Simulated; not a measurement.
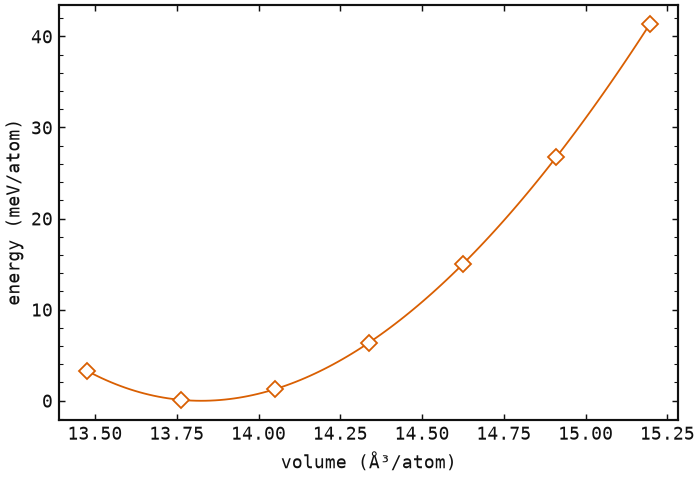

**Figure.** Energy against volume for MnO, space group Cm (No. 8).

A third-order Birch–Murnaghan fit gives V0 = 13.82 Å³/atom, B0 = 114 GPa and B′ = 4.1. The energy is 3.26 meV/atom at volume 13.48 Å³/atom and 41.40 meV/atom at 15.20 Å³/atom; the lowest computed point is at volume 13.76 Å³/atom (0.12 meV/atom), and no other minimum shows.

Method: all-electron LAPW DFT, collinear spins; energies at scaled volumes of the given cell, shape and fractions fixed, counted from the fit's minimum, third-order Birch-Murnaghan fit. Level: PBE, collinear spin.

k mesh 9×9×9; occupations Fermi–Dirac; smearing width 0.05 eV; potentials all electron LAPW, scalar relativistic; program settings basis error eV/atom 0.0005.

Cell as given: a = 3.432 Å, b = 3.432 Å, c = 3.440 Å, α = 119.96°, β = 119.96°, γ = 60.04°; 2 atoms.

Limits of the calculation: the atomic fractions, and in a volume scan the shape, are frozen while scaling, which makes layered, chain and framework solids too stiff.

Cost: the PBE equation of state behind this (2 atoms in its input) took 5 min (wall time) on 2 threads of Intel Xeon 6975P-C (Granite Rapids). The host was shared, so the time is rough. The program was a development build.
